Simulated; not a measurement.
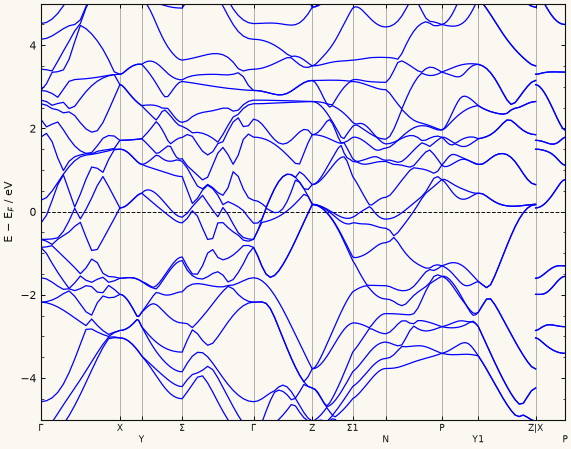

Band structure. Energies are counted from the Fermi level.

Which system does the plot belong to?
A. Mo2N, space group I4_1/amd, 6 atoms in the primitive cell (a = 4.200 Å, c = 8.000 Å (tetragonal axes)); PBE
B. zincblende GaN, space group F-43m (No. 216), 2 atoms in the primitive cell (cubic a = 4.507 Å); r2SCAN
C. MoS2, space group R3m (No. 160), 3 atoms in the primitive cell, strain xy of −0.02 (a = 3.097 Å, c = 18.450 Å (hexagonal axes)); PBEsol

Answer. A. A metal: bands cross the Fermi level along this path. At X the nearest levels lie 1.60 eV below and 0.09 eV above the Fermi level. A body-centred tetragonal lattice: the path Γ–X–Y–Σ–Γ–Z–Σ1–N–P–Y1–Z|X–P runs through the special points of its Brillouin zone.

Computed with an electronic-structure code: PBE, built-in PAW, no spin polarisation, no spin-orbit coupling, 9×9×9 k mesh, 420 eV cutoff, Fermi-Dirac smearing of 0.05 eV.

The cell is at 11 GPa in this functional. Bands are joined in order of energy, so crossings between the computed points show as kinks or gaps. In reduced coordinates of the cell that was run, X is (0, 0, 0.5), Y is (−0.138, 0.138, 0.5), Σ is (−0.319, 0.319, 0.319), Z is (0.5, 0.5, −0.5), Σ1 is (0.319, 0.681, −0.319), N is (0, 0.5, 0), P is (0.25, 0.25, 0.25) and Y1 is (0.5, 0.5, −0.138).

Wall times: r2SCAN band structure (2 atoms), 9.7 s on 2 threads of Intel Xeon at 2.5 GHz (Skylake/Cascade Lake); PBE band structure (6 atoms), 19 s on 2 threads of Arm Neoverse V1; PBEsol band structure (3 atoms), 41 s on 2 threads of Arm Neoverse V2. The times give a sense of scale, and aren't a controlled comparison. The hosts were shared, so the times are rough. The program was a development build.
